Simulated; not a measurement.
Ge$_{5}$H$_{2}$: geometry relaxation (part 3 of 3)

Continued. System: Ge$_{5}$H$_{2}$ (slab, 28 atoms in the cell). Method: DFT LDA, scalar-relativistic, plane waves, PAW, no spin polarisation; cutoff 420 eV, 3×3×1 k-mesh, Gaussian smearing of 0.05 eV. The structure derives from an entry of the Crystallography Open Database. The input holds or restrains some coordinates.

## Trajectory as extended XYZ (Å, eV, eV/Å), 4 frames, from step=1 to step=4
```
28
Lattice="7.9505 0.0000 0.0000 0.0000 7.9505 0.0000 0.0000 0.0000 19.3783" Properties=species:S:1:pos:R:3:forces:R:3 step=1 energy=-84431.65030
Ge    3.9752    3.9752    4.9064    0.0975   0.0000   0.1760
Ge    3.9752    0.0000    4.9064    0.1128   0.0000   0.1953
Ge    0.0000    3.9752    4.9064   -0.1632   0.0000   0.2396
Ge    0.0000    0.0000    4.9064   -0.1671   0.0000   0.2404
Ge    5.9628    3.9752    6.3119   -0.0085   0.0000   0.0214
Ge    5.9628    0.0000    6.3119    0.0364   0.0000   0.1257
Ge    1.9876    3.9752    6.3119    0.0146   0.0000  -1.1037
Ge    1.9876    0.0000    6.3119   -0.0145   0.0000  -0.8108
Ge    5.9110    5.9540    7.7386    0.0198   0.1092  -0.0710
Ge    5.9110    1.9965    7.7386    0.0198  -0.1092  -0.0710
Ge    2.0919    5.9459    7.6394    0.0975   0.1817  -0.1142
Ge    2.0919    2.0045    7.6394    0.0975  -0.1817  -0.1142
Ge   -0.0038    5.9341    9.1207   -0.3966   0.2813  -0.0855
Ge   -0.0038    2.0164    9.1207   -0.3966  -0.2813  -0.0855
Ge    3.9479    5.9537    9.2221    0.1102  -0.0361   0.0348
Ge    3.9479    1.9967    9.2221    0.1102   0.0361   0.0348
Ge    1.2019    0.0000    9.5945    0.1223   0.0000   0.5934
Ge    1.2218    3.9752    9.5945    0.6541   0.0000   1.0659
Ge    3.4260    0.0000   10.6155    0.0078   0.0000  -0.0479
Ge    3.5242    3.9752   10.6911   -0.4615   0.0000  -0.3042
H     4.0473    5.2019    3.9841   -0.0363  -0.0195  -0.0006
H     4.0473    2.7485    3.9841   -0.0363   0.0195  -0.0006
H     4.0473    1.2267    3.9841   -0.0447  -0.0147   0.0032
H     4.0473   -1.2267    3.9841   -0.0447   0.0147   0.0032
H    -0.0720    2.7485    3.9841    0.0641   0.0272   0.0199
H    -0.0720    5.2019    3.9841    0.0641  -0.0272   0.0199
H    -0.0720   -1.2267    3.9841    0.0701   0.0270   0.0186
H    -0.0720    1.2267    3.9841    0.0701  -0.0270   0.0186
28
Lattice="7.9505 0.0000 0.0000 0.0000 7.9505 0.0000 0.0000 0.0000 19.3783" Properties=species:S:1:pos:R:3:forces:R:3 step=2 energy=-84431.70204
Ge    3.9752    3.9752    4.9064    0.0812   0.0000   0.1658
Ge    3.9752    0.0000    4.9064    0.0845   0.0000   0.1664
Ge    0.0000    3.9752    4.9064   -0.1327   0.0000   0.2357
Ge    0.0000    0.0000    4.9064   -0.1301   0.0000   0.2358
Ge    5.9628    3.9752    6.3119   -0.0019   0.0000  -0.0837
Ge    5.9628    0.0000    6.3119   -0.0100   0.0000  -0.1072
Ge    1.9876    3.9752    6.3119   -0.0055   0.0000  -1.0422
Ge    1.9876    0.0000    6.3119   -0.0062   0.0000  -0.9594
Ge    5.9032    5.9654    7.7139    0.0127  -0.0337   0.0366
Ge    5.9032    1.9851    7.7139    0.0127   0.0337   0.0366
Ge    2.0968    5.9584    7.6305   -0.0076   0.0358  -0.0056
Ge    2.0968    1.9920    7.6305   -0.0076  -0.0358  -0.0056
Ge   -0.0347    5.9607    9.1047    0.0010   0.0654   0.0266
Ge   -0.0347    1.9898    9.1047    0.0010  -0.0654   0.0266
Ge    3.9593    5.9551    9.2066   -0.0328  -0.0042   0.0128
Ge    3.9593    1.9953    9.2066   -0.0328   0.0042   0.0128
Ge    1.2158    0.0000    9.5945   -0.0506   0.0000   0.5172
Ge    1.1987    3.9752    9.5945    0.0890   0.0000   0.5899
Ge    3.4451    0.0000   10.5981    0.0389   0.0000   0.0714
Ge    3.4355    3.9752   10.6284    0.0021   0.0000  -0.0184
H     4.0473    5.2019    3.9841   -0.0310  -0.0197  -0.0008
H     4.0473    2.7485    3.9841   -0.0310   0.0197  -0.0008
H     4.0473    1.2267    3.9841   -0.0330  -0.0181   0.0018
H     4.0473   -1.2267    3.9841   -0.0330   0.0181   0.0018
H    -0.0720    2.7485    3.9841    0.0560   0.0309   0.0202
H    -0.0720    5.2019    3.9841    0.0560  -0.0309   0.0202
H    -0.0720   -1.2267    3.9841    0.0554   0.0292   0.0237
H    -0.0720    1.2267    3.9841    0.0554  -0.0292   0.0237
28
Lattice="7.9505 0.0000 0.0000 0.0000 7.9505 0.0000 0.0000 0.0000 19.3783" Properties=species:S:1:pos:R:3:forces:R:3 step=3 energy=-84431.70479
Ge    3.9752    3.9752    4.9064    0.0841   0.0000   0.1700
Ge    3.9752    0.0000    4.9064    0.0864   0.0000   0.1694
Ge    0.0000    3.9752    4.9064   -0.1396   0.0000   0.2375
Ge    0.0000    0.0000    4.9064   -0.1393   0.0000   0.2381
Ge    5.9628    3.9752    6.3119    0.0030   0.0000  -0.0370
Ge    5.9628    0.0000    6.3119   -0.0058   0.0000  -0.0440
Ge    1.9876    3.9752    6.3119    0.0003   0.0000  -1.0099
Ge    1.9876    0.0000    6.3119    0.0029   0.0000  -0.9861
Ge    5.9069    5.9636    7.7220    0.0056  -0.0091  -0.0041
Ge    5.9069    1.9869    7.7220    0.0056   0.0091  -0.0041
Ge    2.0984    5.9616    7.6309    0.0015   0.0067  -0.0016
Ge    2.0984    1.9889    7.6309    0.0015  -0.0067  -0.0016
Ge   -0.0284    5.9643    9.1126   -0.0071   0.0080   0.0203
Ge   -0.0284    1.9861    9.1126   -0.0071  -0.0080   0.0203
Ge    3.9578    5.9592    9.2130    0.0028  -0.0004  -0.0076
Ge    3.9578    1.9913    9.2130    0.0028   0.0004  -0.0076
Ge    1.2252    0.0000    9.5945   -0.0301   0.0000   0.5660
Ge    1.2144    3.9752    9.5945    0.0190   0.0000   0.5820
Ge    3.4520    0.0000   10.6178    0.0085   0.0000   0.0254
Ge    3.4439    3.9752   10.6297   -0.0004   0.0000  -0.0110
H     4.0473    5.2019    3.9841   -0.0316  -0.0186  -0.0001
H     4.0473    2.7485    3.9841   -0.0316   0.0186  -0.0001
H     4.0473    1.2267    3.9841   -0.0327  -0.0183   0.0005
H     4.0473   -1.2267    3.9841   -0.0327   0.0183   0.0005
H    -0.0720    2.7485    3.9841    0.0585   0.0296   0.0205
H    -0.0720    5.2019    3.9841    0.0585  -0.0296   0.0205
H    -0.0720   -1.2267    3.9841    0.0585   0.0287   0.0222
H    -0.0720    1.2267    3.9841    0.0585  -0.0287   0.0222
28
Lattice="7.9505 0.0000 0.0000 0.0000 7.9505 0.0000 0.0000 0.0000 19.3783" Properties=species:S:1:pos:R:3:forces:R:3 step=4 energy=-84431.70498
Ge    3.9752    3.9752    4.9064    0.0875   0.0000   0.1787
Ge    3.9752    0.0000    4.9064    0.0889   0.0000   0.1785
Ge    0.0000    3.9752    4.9064   -0.1414   0.0000   0.2339
Ge    0.0000    0.0000    4.9064   -0.1411   0.0000   0.2342
Ge    5.9628    3.9752    6.3119    0.0184   0.0000  -0.0252
Ge    5.9628    0.0000    6.3119    0.0136   0.0000  -0.0304
Ge    1.9876    3.9752    6.3119   -0.0178   0.0000  -0.9930
Ge    1.9876    0.0000    6.3119   -0.0165   0.0000  -0.9740
Ge    5.9127    5.9634    7.7236   -0.0118  -0.0060  -0.0107
Ge    5.9127    1.9871    7.7236   -0.0118   0.0060  -0.0107
Ge    2.0922    5.9618    7.6336    0.0049   0.0071   0.0014
Ge    2.0922    1.9886    7.6336    0.0049  -0.0071   0.0014
Ge   -0.0333    5.9636    9.1314    0.0037   0.0068  -0.0124
Ge   -0.0333    1.9869    9.1314    0.0037  -0.0068  -0.0124
Ge    3.9582    5.9606    9.2080    0.0059  -0.0023   0.0056
Ge    3.9582    1.9898    9.2080    0.0059   0.0023   0.0056
Ge    1.2273    0.0000    9.5945   -0.0182   0.0000   0.5665
Ge    1.2207    3.9752    9.5945    0.0179   0.0000   0.5814
Ge    3.4552    0.0000   10.6177    0.0056   0.0000   0.0122
Ge    3.4511    3.9752   10.6261   -0.0052   0.0000  -0.0152
H     4.0473    5.2019    3.9841   -0.0329  -0.0175   0.0008
H     4.0473    2.7485    3.9841   -0.0329   0.0175   0.0008
H     4.0473    1.2267    3.9841   -0.0337  -0.0172   0.0012
H     4.0473   -1.2267    3.9841   -0.0337   0.0172   0.0012
H    -0.0720    2.7485    3.9841    0.0590   0.0298   0.0196
H    -0.0720    5.2019    3.9841    0.0590  -0.0298   0.0196
H    -0.0720   -1.2267    3.9841    0.0590   0.0293   0.0206
H    -0.0720    1.2267    3.9841    0.0590  -0.0293   0.0206
```

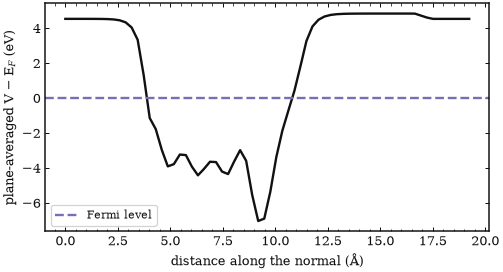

Figure 1. Plane average of the electrostatic potential energy of an electron across the cell, from the Fermi level. The vacuum level lies 4.84 eV above the Fermi level on the upper side and 4.54 eV on the lower.

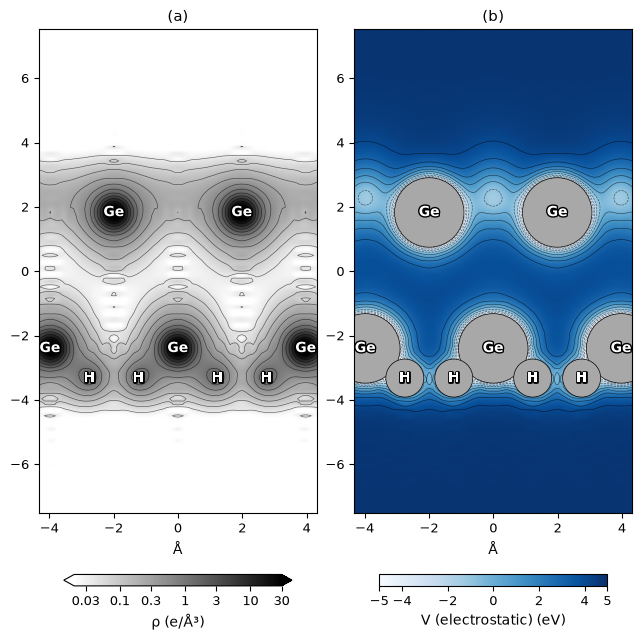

Figure 2. (a) valence pseudo-density; (b) electrostatic potential energy of an electron on the (100) plane of the calculation cell, a cut from vacuum to vacuum. Grey discs, where drawn, cover atomic cores. Atoms in the plane: Ge and H. Ge–H (1.54 Å): ρ at the midpoint is about 1.1 e/Å³, with its minimum of 0.91 e/Å³ about 0.9 Å from Ge. The density dies away to nearly zero in the vacuum. The plotted fields are those of the smooth pseudo-waves, so they aren't physical inside the PAW spheres.

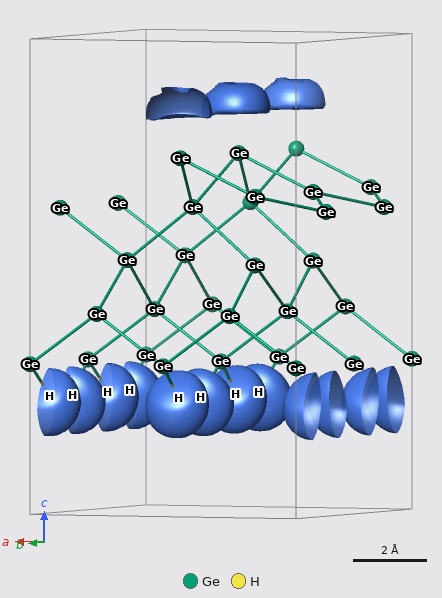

Figure 3. Isosurface of the electron localisation function at 0.8 (blue), seen at an oblique angle. Only the valence region is drawn (cores and ρ < 0.01 e/Å³ removed). Sticks mark near contacts. Along the contacts the grid gives the following. Ge–H (1.54 Å): the ELF climbs to about 1 towards the hydrogen, as it does in any bond to H. Ge–Ge (2.39 Å): the ELF peaks at about 0.75 between the atoms (a covalent bond).

The run was set up as follows.

## Input
```yaml
crystal:
  lattice:
    - [7.9504584305, 0.0, 0.0]
    - [0.0, 7.9504584305, 0.0]
    - [0.0, 0.0, 19.3782629924]
  atoms:
    - { symbol: Ge, position: [0.5, 0.5, 0.253192968] }
    - { symbol: Ge, position: [0.5, 0.0, 0.253192968] }
    - { symbol: Ge, position: [0.0, 0.5, 0.253192968] }
    - { symbol: Ge, position: [0.0, 0.0, 0.253192968] }
    - { symbol: Ge, position: [0.75, 0.5, 0.325720406] }
    - { symbol: Ge, position: [0.75, 0.0, 0.325720406] }
    - { symbol: Ge, position: [0.25, 0.5, 0.325720406] }
    - { symbol: Ge, position: [0.25, 0.0, 0.325720406] }
    - { symbol: Ge, position: [0.7434826888, 0.748885301, 0.399346196] }
    - { symbol: Ge, position: [0.7434826888, 0.251114699, 0.399346196] }
    - { symbol: Ge, position: [0.2631163288, 0.7478700816, 0.3942236856] }
    - { symbol: Ge, position: [0.2631163288, 0.2521299184, 0.3942236856] }
    - { symbol: Ge, position: [-0.0004838926, 0.7463831745, 0.4706647991] }
    - { symbol: Ge, position: [-0.0004838926, 0.2536168255, 0.4706647991] }
    - { symbol: Ge, position: [0.4965661105, 0.7488527592, 0.475899544] }
    - { symbol: Ge, position: [0.4965661105, 0.2511472408, 0.475899544] }
    - { symbol: Ge, position: [0.1511702329, 0.0, 0.4951144324] }
    - { symbol: Ge, position: [0.1536713756, 0.5, 0.4951144324] }
    - { symbol: Ge, position: [0.4309153611, 0.0, 0.5478070672] }
    - { symbol: Ge, position: [0.4432756533, 0.5, 0.5517051457] }
    - { symbol: H, position: [0.5090621173, 0.6542935074, 0.2055986752] }
    - { symbol: H, position: [0.5090621173, 0.3457064926, 0.2055986752] }
    - { symbol: H, position: [0.5090621173, 0.1542935074, 0.2055986752] }
    - { symbol: H, position: [0.5090621173, -0.1542935074, 0.2055986752] }
    - { symbol: H, position: [-0.0090621173, 0.3457064926, 0.2055986752] }
    - { symbol: H, position: [-0.0090621173, 0.6542935074, 0.2055986752] }
    - { symbol: H, position: [-0.0090621173, -0.1542935074, 0.2055986752] }
    - { symbol: H, position: [-0.0090621173, 0.1542935074, 0.2055986752] }
basis:
  ecutwfc: 420
kpoints:
  mp_grid: { grid: [3, 3, 1] }
hamiltonian:
  xc: lda
scf:
  occupations: { method: gaussian, width: 0.05 }
output:
  forces: true
  eigenvalues: true
  write_density: true
  write_potential: true
  elf: true
  volumetric_format: npy
relax:
  adjacent_minimum: "off"
  f_tol: 0.03
  max_steps: 30
  constraints:
    - { sites: [0, 1, 2, 3, 4, 5, 6, 7, 20, 21, 22, 23, 24, 25, 26, 27] }
    - { sites: [16, 17], fix: z }
efield:
  axis: 3
  dipole_correction: true
  ramp_width: 0.04
```

Run as:
```bash
dft run input.yaml --threads 4 --pin off --max-ram 12288MiB --backend cpu --events-out ev --progress --plain --runs-dir out
```

## Summary

- outcome: converged under the restraints of the input
- electrons treated: 288
- free energy: −84431.7050 eV
- vacuum level above the Fermi level, top face: 4.84 eV
- vacuum level above the Fermi level, bottom face: 4.54 eV
- Fermi energy: 0.141 eV
- gap on the k-point mesh: 0.51 eV
- final volume: 1224.90 Å³
- vacuum level above the Fermi level (upper face): 4.84 eV
- largest force (length of the vector) at the end, held atoms and coordinates included: 0.993 eV/Å
- hardware: 4 threads of Intel Xeon (Granite Rapids), 16 GiB of memory available, shared host
- wall time: 63 s (CPU time 3.6 min)
- peak memory: 3.3 GiB

Warnings of the run: the exchange-correlation potential is rough where the density is thin.
